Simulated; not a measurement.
Input of the run:

```
crystal:
  lattice:
    - [0.0, 2.555898, 2.555898]
    - [2.555898, 0.0, 2.555898]
    - [2.555898, 2.555898, 0.0]
  atoms:
    - { symbol: Cu, position: [0.0, 0.0, 0.0] }
    - { symbol: Cl, position: [0.5, 0.5, 0.5] }
kpoints:
  mp_grid: { grid: [9, 9, 9] }
  band_path:
    path:
      - [0.0, 0.0, 0.0]
      - [0.5, 0.0, 0.5]
      - [0.625, 0.25, 0.625]
      - [0.375, 0.375, 0.75]
      - [0.0, 0.0, 0.0]
      - [0.5, 0.5, 0.5]
      - [0.5, 0.25, 0.75]
      - [0.5, 0.0, 0.5]
    npoints: 14
scf:
  occupations: { method: fermi_dirac, width: 0.02 }
hamiltonian:
  xc: r2scan
  pseudopotentials: { kind: all_electron, lapw: { basis_error: 0.0005 } }
output:
  forces: true
  stress: true
  eigenvalues: true
  populations: true
  dos: { projected: true, de: 0.2, e_range: [-14, 8] }
```

Run as:
```bash
dft run input.yaml --threads 1 --pin off --max-ram 2048MiB --backend cpu --events-out ev --progress --plain --runs-dir out
```

What will the band structure look like? The path is Γ–X–U–K–Γ–L–W–X.

The bands leave a gap. The gap along this path is 0.85 eV and indirect, from the valence-band top at L to the conduction-band bottom at Γ; the smallest direct gap is 2.19 eV, at X. Two bands meet at the valence-band top at L: it is doubly degenerate (spin aside). The direct gaps are 2.19 eV at X, 4.55 eV at W and 3.51 eV at U.

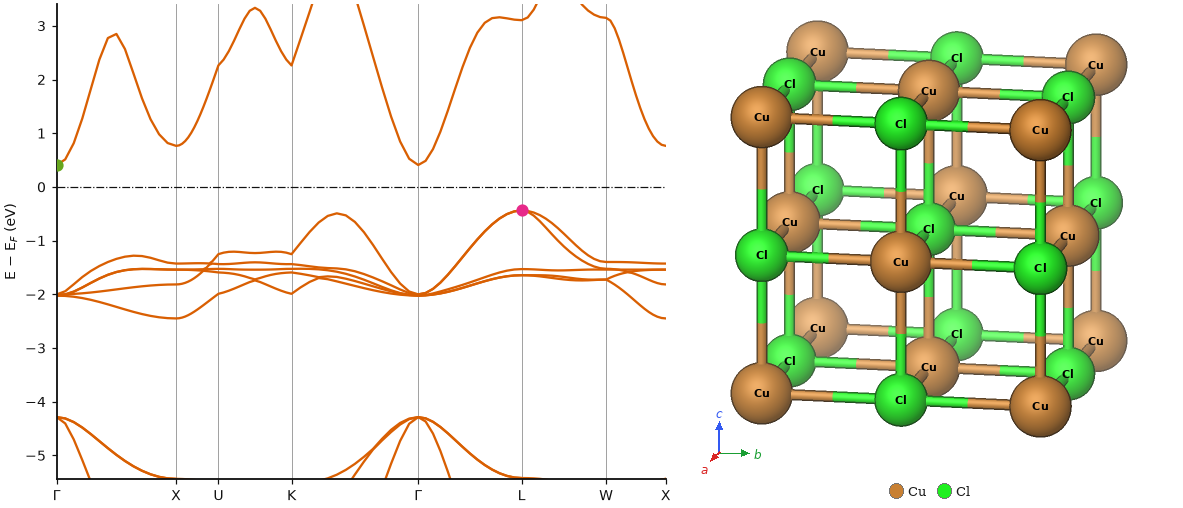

Band structure, beside the structure. Energies are counted from the Fermi level. The path runs straight from each named point to the next.

The run behind this (2 atoms in its input) took 8 s of wall time on one thread of Intel Xeon 6975P-C (Granite Rapids), with a peak memory of 0.39 GiB. The host was shared, and the program was a development build.
